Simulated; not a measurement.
# Calculations on AgO

Part 1: Vibrations

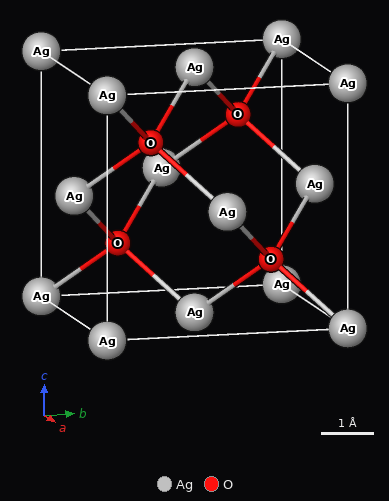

Normal modes of crystalline AgO relaxed at 6 GPa, space group F-43m (No. 216), at the zone centre. The picture is a ball-and-stick view of the conventional cell (4 times the calculation's cell), seen slightly off an axis. Lengths and directions refer to the drawn axes.

Computed with an electronic-structure code, DFT LDA, scalar-relativistic, plane waves, PAW. (plane-wave cutoff 420 eV; k-point mesh 16 × 16 × 16; occupations fermi dirac; smearing width 0.15 eV; target pressure 6 GPa; no spin polarisation)

The frequencies depend somewhat on the k-mesh and the smearing.

List the optical modes.

The calculation's cell holds 2 atoms, so there are 3 optical modes, in 1 level. The optical modes span T₂. No level is unstable.

| level | symmetry | frequency (cm⁻¹) | activity |
| --- | --- | --- | --- |
| 1 | T₂ | 288 | infrared- and Raman-active |

In this calculation the crystal has no gap, so free carriers would screen its infrared response.

The modes drawn as arrows (one member of each degenerate set):

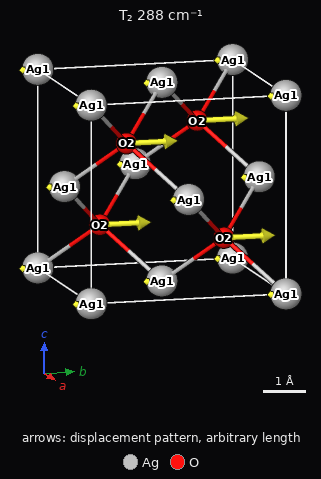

Part 2: One mode

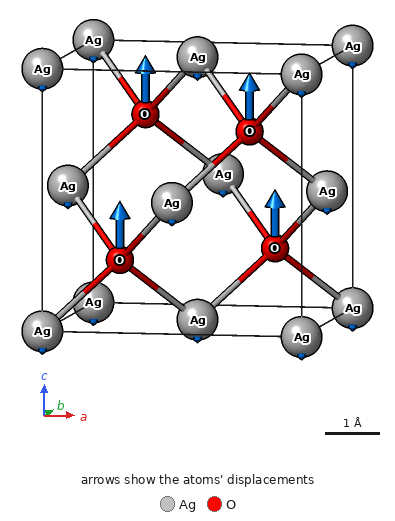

One vibrational mode of a crystal of AgO at 1.02 times its rest volume at the zone centre. The blue arrows are the displacements of the atoms (eigenvector over the root of the mass), of arbitrary overall length and sign. Style: ball-and-stick. Shown: the conventional cell (4 times the calculation's cell), slightly off an axis. Lengths and directions refer to the drawn axes.

The calculation used an electronic-structure code, DFT LDA, scalar-relativistic, plane waves, PAW. (plane-wave cutoff 420 eV; k-point mesh 16 × 16 × 16; occupations fermi dirac; smearing width 0.15 eV; no spin polarisation)

The frequencies depend somewhat on the k-mesh and the smearing.

Question: What mode is this, and where does it lie in the spectrum?

Answer: This is the T₂ mode (triply degenerate; one member of the set is drawn) at 239 cm⁻¹, the only optical level, infrared- and Raman-active by symmetry. The O sublattice moves against the Ag sublattice, along c; the kinetic energy is shared as O 87 %, Ag 13 %. In this calculation the crystal has no gap, so free carriers would screen its infrared response.

Part 3: Softest mode

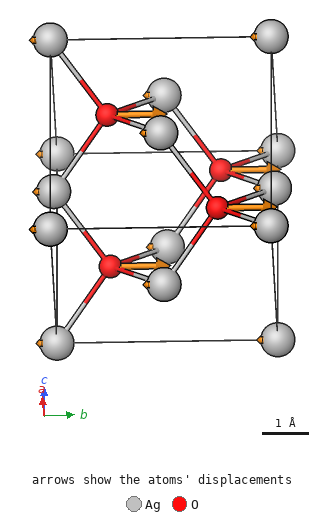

The lowest optical mode of a crystal of AgO, space group F-43m (No. 216), at the zone centre. The orange arrows are the displacements of the atoms (eigenvector over the root of the mass), of arbitrary overall length and sign. A ball-and-stick model of the conventional cell (4 times the calculation's cell), seen from a free direction. Lengths and directions refer to the drawn axes.

The calculation used DFT LDA, scalar-relativistic, plane waves, PAW.

Input
```yaml
crystal:
  lattice:
    - [0.0, 2.4440476099, 2.4440476099]
    - [2.4440476099, 0.0, 2.4440476099]
    - [2.4440476099, 2.4440476099, 0.0]
  atoms:
    - { symbol: Ag, position: [0.0, 0.0, 0.0] }
    - { symbol: O, position: [0.75, 0.75, 0.75] }
basis:
  ecutwfc: 420
kpoints:
  mp_grid: { grid: [16, 16, 16] }
hamiltonian:
  xc: lda
scf:
  occupations: { method: fermi_dirac, width: 0.15 }
output:
  eigenvalues: true
phonons:
  method: dfpt
  eigenvectors: true
```

Command:
```bash
dft run input.yaml --threads 1 --pin off --max-ram 3072MiB --backend cpu --events-out ev --progress --plain --runs-dir out
```

The frequencies depend somewhat on the k-mesh and the smearing.

Question: Is the structure stable against all modes at this point?

Answer: Yes: this softest mode has a real frequency, and so have all others here. That speaks for this wave vector alone: the rest of the zone isn't judged here. This is the T₂ mode (triply degenerate; one member of the set is drawn) at 255 cm⁻¹, the only optical level, infrared- and Raman-active by symmetry. The O sublattice moves against the Ag sublattice, along b; the kinetic energy is shared as O 87 %, Ag 13 %. In this calculation the crystal has no gap, so free carriers would screen its infrared response.

Part 4: Softest mode

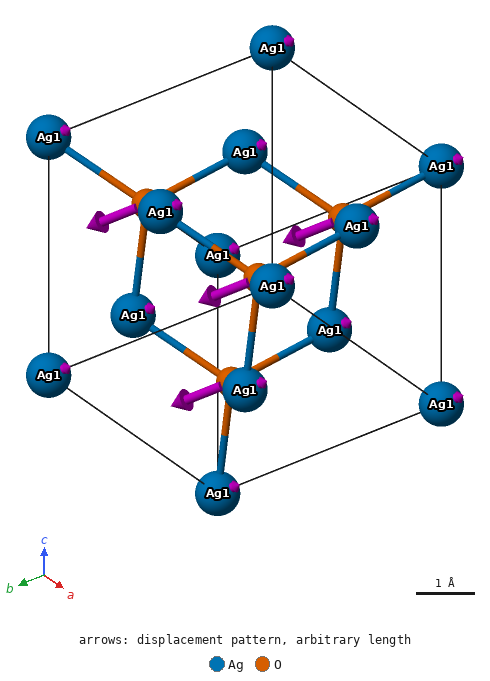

The lowest optical mode of solid AgO at 0.98 times its rest volume, space group F-43m (No. 216), at the zone centre. Displacements are drawn as purple arrows; their common scale and sign are arbitrary. Style: ball-and-stick. Shown: the conventional cell (4 times the calculation's cell), from a free direction. Lengths and directions refer to the drawn axes.

Theory: DFT LDA, scalar-relativistic, plane waves, PAW.

Input
```yaml
crystal:
  lattice:
    - [0.0, 2.4276441116, 2.4276441116]
    - [2.4276441116, 0.0, 2.4276441116]
    - [2.4276441116, 2.4276441116, 0.0]
  atoms:
    - { symbol: Ag, position: [0.0, 0.0, 0.0] }
    - { symbol: O, position: [0.75, 0.75, 0.75] }
basis:
  ecutwfc: 420
kpoints:
  mp_grid: { grid: [16, 16, 16] }
hamiltonian:
  xc: lda
scf:
  occupations: { method: fermi_dirac, width: 0.15 }
output:
  eigenvalues: true
phonons:
  method: dfpt
  eigenvectors: true
```

Run as
```bash
dft run input.yaml --threads 1 --pin off --max-ram 3072MiB --backend cpu --events-out ev --progress --plain --runs-dir out
```

The frequencies depend somewhat on the k-mesh and the smearing.

> Is the structure stable against all modes at this point?

Yes: this softest mode has a real frequency, and so have all others here. That speaks for this wave vector alone: the rest of the zone isn't judged here. This is the T₂ mode (triply degenerate; one member of the set is drawn) at 270 cm⁻¹, the only optical level, infrared- and Raman-active by symmetry. The O sublattice moves against the Ag sublattice, along b; the kinetic energy is shared as O 87 %, Ag 13 %. In this calculation the crystal has no gap, so free carriers would screen its infrared response.

Cost: 4 timed runs behind this (LDA phonon) needed 52 to 56 s of wall time each, on one thread of Arm Neoverse V1. The hosts were shared, so the times are rough. The program was a development build.
